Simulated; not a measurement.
# Two runs on YSi

System: YSi (Cmcm, 4 atoms in the cell).
Method of run A: DFT PBEsol, scalar-relativistic, plane waves, PAW, no spin polarisation.

The structure derives from a Materials Project entry. Text and figures count atoms from 1; the logs count them from 0 in places.

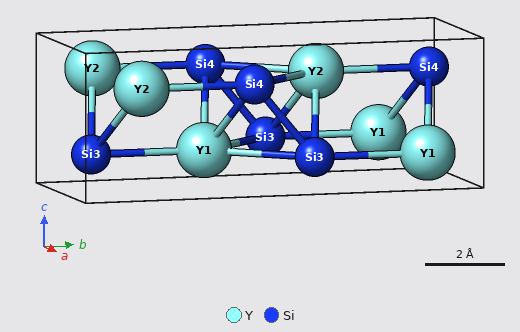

The input geometry (ball-and-stick view of the cell 2 times as large as that of the calculation, set on its symmetry axes, seen slightly off an axis; atoms are numbered from 1 in the order of the input). Near neighbours in the crystal (not all of them lie inside the picture): Y has 7 Si at 2.96 to 3.13 Å; Si has 2 Si at 2.49 Å and 7 Y at 2.96 to 3.13 Å.

## Input, run A
```yaml
crystal:
  lattice:
    - [0.0, 0.0, 3.83365494]
    - [-4.2865980304, 0.0, 0.0]
    - [2.1432990152, -5.2837738283, 0.0]
  atoms:
    - { symbol: "Y", position: [0.25, 0.14062782, 0.28125564] }
    - { symbol: "Y", position: [0.75, 0.85937218, 0.71874436] }
    - { symbol: Si, position: [0.25, 0.42447612, 0.84895224] }
    - { symbol: Si, position: [0.75, 0.57552388, 0.15104776] }
basis:
  ecutwfc: 420
  fft_grid_basis: typed
kpoints:
  mp_grid: { grid: [10, 8, 8] }
hamiltonian:
  xc: pbesol
  pseudopotentials: { kind: paw }
scf:
  occupations: { method: gaussian, width: 0.05 }
output:
  forces: true
  stress: true
  eigenvalues: true
  bader: true
  write_density: true
  volumetric_format: npy
  elf: true
```

Launched with:
```bash
dft run input.yaml --threads 1 --pin off --max-ram 2560MiB --backend cpu --events-out ev --progress --plain --runs-dir out
```

Hardware: 1 thread of Arm Neoverse N1, 98 GiB of memory available, shared host.

## Output, shortened to warnings, some set-up lines, iterations and results (run A)
```
Basis set: ecut = 420 eV, 1711 PW (Γ), exchange–correlation on 54×60×80 points (8 copies of the dense FFT grid, shifted against one another)
Symmetry: 8 space group operations
k-points: 126 of 640
Initial density: superposition of atomic densities (neutral atoms: chi_scale 0, normalization atom), corrected by the library's trained network
[...]
SCF iter   1: F=—  HF=-8836.836186 eV  |F-HF|=—  |Δ(HF+E_count)|=         —  Δρ=2.89e-3  dr2=1.25e-2  ethr=1.77e-3  ⟨swp⟩=5.9  Hψ=12491  notcnv=0
SCF iter   2: F=—  HF=-8836.833456 eV  |F-HF|=—  |Δ(HF+E_count)|=   2.73e-3  Δρ=1.68e-3  dr2=4.35e-3  ethr=4.16e-5  ⟨swp⟩=2.0  Hψ=4522  notcnv=0
SCF iter   3: F=—  HF=-8836.832660 eV  |F-HF|=—  |Δ(HF+E_count)|=   7.96e-4  Δρ=2.49e-4  dr2=1.39e-4  ethr=1.45e-5  ⟨swp⟩=2.0  Hψ=3079  notcnv=0
SCF iter   4: F=—  HF=-8836.832627 eV  |F-HF|=—  |Δ(HF+E_count)|=   3.33e-5  Δρ=7.63e-5  dr2=9.16e-6  ethr=4.63e-7  ⟨swp⟩=2.1  Hψ=3109  notcnv=0
SCF iter   5: F=—  HF=-8836.832623 eV  |F-HF|=—  |Δ(HF+E_count)|=   4.14e-6  Δρ=1.62e-5  dr2=2.58e-7  ethr=3.05e-8  ⟨swp⟩=2.1  Hψ=3124  notcnv=0
SCF iter   6: F=-8836.832623 eV  HF=-8836.832623 eV  |F-HF|=2.62e-9  |Δ(HF+E_count)|=   1.20e-8  Δρ=2.86e-6  dr2=6.96e-9  ethr=3.33e-10  ⟨swp⟩=5.7  Hψ=10118  notcnv=0
SCF 1 converged in 6 iterations: F = -8836.832623 eV  dr2 = 6.96e-9
SCF converged after 6 iterations
Free energy (F): -8836.832623 eV
Harris-Foulkes:  -8836.832623 eV  (|F-HF|=2.62e-9)
Internal energy: -8836.830954 eV  (E = F + TS)
E sigma→0 (E₀):  -8836.831789 eV
Entropy (-TS):   -0.001669 eV (-0.417 meV/atom)
Fermi energy:    10.365139 eV
--- Per-component energies (eV) ---
  E_band       = -175.964583
  E_kinetic    = 693.659943
  E_local      = -1191.283692  (includes V_loc(G=0)·N_el)
  E_nonlocal   = 153.796407
  E_hartree    = 387.686765
  E_xc         = -455.551393
  E_vxc        = -493.685061  (∫ρ·V_xc dr)
  E_paw        = -6544.479073  (= ΣΔE_a)
  E_vpaw       = -113.825713  (= ΣTr[D̂ρ^β])
  E_aug_tail   = 0.000016  (compensation charges beyond the density's cutoff)
  E_ewald      = -1881.020594
  E_core_change = 0.360667  (= ΣΔE_core)
  E_smearing   = -0.001669  (= −TS)
  E_closure    = 0.000000  (closes the sum)
  Σ components = -8836.832623   (vs F -8836.832623, Δ=0.00e0)
--- Forces (eV/Å), atoms counted from 1 ---
  atom   1  Y      0.00000000     0.02948657     0.00000000
  atom   2  Y      0.00000000    -0.02948657     0.00000000
  atom   3  Si     0.00000000     0.06612471     0.00000000
  atom   4  Si     0.00000000    -0.06612471     0.00000000
  max |Σ_I F_I| component: 1.39e-17 eV/Å
--- Stress (GPa, compression-positive) ---
       -2.971479       0.000000       0.000000
        0.000000      -2.710827       0.000000
        0.000000       0.000000      -2.513163
  P = ⅓ Tr σ = -2.7318 GPa (-27.318 kbar)
--- Bader charges: 4 sites ---
  site symbol  charge [e]  shift [e]
     0      Y      1.3594     0.0000
     1      Y      1.3595     0.0000
     2     Si     -1.3595     0.0000
     3     Si     -1.3594     0.0000
  estimated error of the sums over rays = 6.0e-4 e
```

Run B used a changed input.

## The two runs side by side

```tsv
quantity	run A	run B
outcome	converged	converged
free energy per atom (eV)	−2209.2082	−2210.4910
energy per atom, smearing taken to zero (eV)	−2209.2079	−2210.4905
gap on the mesh (eV)	0.00	0.00
pressure (GPa)	−2.73	3.29
largest force (eV/Å)	0.066	0.180
SCF iterations	6	7
irreducible k-points	126	126
plane waves at Γ	1711	1711
wall time (shared host)	67 s	66 s
```

What was changed in the input?

The change (lines with − go, lines with + come):
```diff
+total_charge: 0.5
-  elf: true
```

The total energies belong to different systems, so their difference says nothing on which is more stable or more accurate. The pressure goes from −2.73 to 3.29 GPa. The largest force goes from 0.066 to 0.180 eV/Å. A charged cell is computed with a uniform neutralising background, so its energy and pressure depend on the cell and aren't those of a real crystal. The SCF takes 7 iterations against 6.

## Output, shortened to warnings, some set-up lines, iterations and results (run B)
```
Basis set: ecut = 420 eV, 1711 PW (Γ), exchange–correlation on 54×60×80 points (8 copies of the dense FFT grid, shifted against one another)
Symmetry: 8 space group operations
k-points: 126 of 640
Initial density: superposition of atomic densities (neutral atoms scaled as one to the charged cell's electrons: chi_scale 0, normalization atom), corrected by the library's trained network
[...]
SCF iter   1: F=—  HF=-8842.123719 eV  |F-HF|=—  |Δ(HF+E_count)|=         —  Δρ=1.65e-2  dr2=3.79e-1  ethr=1.77e-3  ⟨swp⟩=5.7  Hψ=12391  notcnv=0
SCF iter   2: F=—  HF=-8842.005226 eV  |F-HF|=—  |Δ(HF+E_count)|=   1.18e-1  Δρ=8.02e-3  dr2=9.84e-2  ethr=1.29e-3  ⟨swp⟩=2.5  Hψ=4497  notcnv=0  defer=34
SCF iter   3: F=—  HF=-8841.964582 eV  |F-HF|=—  |Δ(HF+E_count)|=   4.06e-2  Δρ=1.60e-3  dr2=2.94e-3  ethr=3.34e-4  ⟨swp⟩=3.0  Hψ=5102  notcnv=0  defer=34
SCF iter   4: F=—  HF=-8841.964056 eV  |F-HF|=—  |Δ(HF+E_count)|=   5.26e-4  Δρ=2.17e-4  dr2=8.73e-5  ethr=9.97e-6  ⟨swp⟩=2.8  Hψ=4034  notcnv=0  defer=34
SCF iter   5: F=—  HF=-8841.964044 eV  |F-HF|=—  |Δ(HF+E_count)|=   1.20e-5  Δρ=5.91e-5  dr2=3.91e-6  ethr=2.96e-7  ⟨swp⟩=2.2  Hψ=3298  notcnv=0  defer=33
SCF iter   6: F=—  HF=-8841.964043 eV  |F-HF|=—  |Δ(HF+E_count)|=   5.74e-7  Δρ=1.10e-5  dr2=1.13e-7  ethr=1.33e-8  ⟨swp⟩=2.9  Hψ=4247  notcnv=0  defer=33
SCF iter   7: F=-8841.964043 eV  HF=-8841.964043 eV  |F-HF|=8.91e-11  |Δ(HF+E_count)|=  8.75e-10  Δρ=1.44e-6  dr2=1.85e-9  ethr=3.39e-10  ⟨swp⟩=6.4  Hψ=9757  notcnv=0
SCF 1 converged in 7 iterations: F = -8841.964043 eV  dr2 = 1.85e-9
SCF converged after 7 iterations
Free energy (F): -8841.964043 eV
Harris-Foulkes:  -8841.964043 eV  (|F-HF|=8.91e-11)
Internal energy: -8841.959879 eV  (E = F + TS)
E sigma→0 (E₀):  -8841.961961 eV
Entropy (-TS):   -0.004164 eV (-1.041 meV/atom)
Fermi energy:    10.212409 eV
--- Per-component energies (eV) ---
  E_band       = -180.106629
  E_kinetic    = 685.624937
  E_local      = -1192.196065  (includes V_loc(G=0)·N_el)
  E_nonlocal   = 152.613936
  E_hartree    = 387.073275
  E_xc         = -450.485802
  E_vxc        = -487.073783  (∫ρ·V_xc dr)
  E_paw        = -6543.930250  (= ΣΔE_a)
  E_vpaw       = -113.222147  (= ΣTr[D̂ρ^β])
  E_aug_tail   = 0.000017  (compensation charges beyond the density's cutoff)
  E_ewald      = -1881.020594
  E_core_change = 0.360667  (= ΣΔE_core)
  E_smearing   = -0.004164  (= −TS)
  E_closure    = 0.000000  (closes the sum)
  E_deformation_potential = 9.006365  (in the stress; not in F)
  Σ components = -8841.964043   (vs F -8841.964043, Δ=0.00e0)
--- Forces (eV/Å), atoms counted from 1 ---
  atom   1  Y      0.00000000     0.06000417     0.00000000
  atom   2  Y      0.00000000    -0.06000417     0.00000000
  atom   3  Si     0.00000000    -0.18042755     0.00000000
  atom   4  Si     0.00000000     0.18042755     0.00000000
  max |Σ_I F_I| component: 2.78e-17 eV/Å
--- Stress (GPa, compression-positive) ---
        3.690190       0.000000       0.000000
        0.000000       3.033974       0.000000
        0.000000       0.000000       3.134359
  P = ⅓ Tr σ = 3.2862 GPa (32.862 kbar)
--- Bader charges: 4 sites ---
  site symbol  charge [e]  shift [e]
     0      Y      1.4854     0.0000
     1      Y      1.4854     0.0000
     2     Si     -1.2354     0.0000
     3     Si     -1.2354     0.0000
  estimated error of the sums over rays = 6.3e-4 e
```
